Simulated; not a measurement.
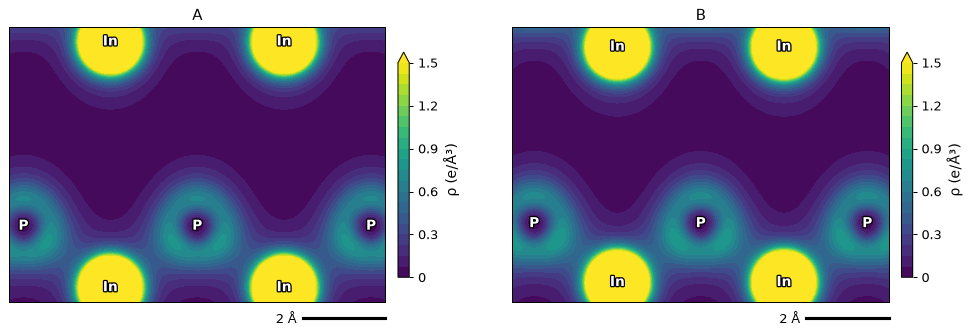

InP. The valence pseudo-density of two cells that differ in size, on the (11̄0) plane of each (indices in the axes of the calculation cell), at one length scale and on one colour scale; one has 23.3 and the other 26.5 Å³ an atom.

The calculation used an electronic-structure code, DFT PBE, scalar-relativistic, plane waves, PAW.

The larger cell:

```
CELL_PARAMETERS angstrom
0.00000 2.98003 2.98003
2.98003 0.00000 2.98003
2.98003 2.98003 0.00000
ATOMIC_POSITIONS crystal
In 0.00000 0.00000 0.00000
P 0.25000 0.25000 0.25000
```

The smaller cell: a = 4.039 Å, b = 4.039 Å, c = 4.039 Å, α = 60.00°, β = 60.00°, γ = 60.00°.

Which is the denser cell? Describe the effect of the change.

Panel B is the smaller cell, by 12 % in volume. From the larger cell to the smaller, In–P goes from 2.58 to 2.47 Å, and the density at its midpoint from 0.43 to 0.5 e/Å³; the pressure goes from 0.0 to 10 GPa; the Kohn–Sham gap goes from 0.44 eV to 1.1 eV.

Time and hardware: of two timed runs behind this (PBE single point; inputs of 2 atoms), the shorter took 4.5 s of wall time and the longer 31 s, on one thread of Arm Neoverse V1. The hosts were shared, so the times are rough. The program was a development build.
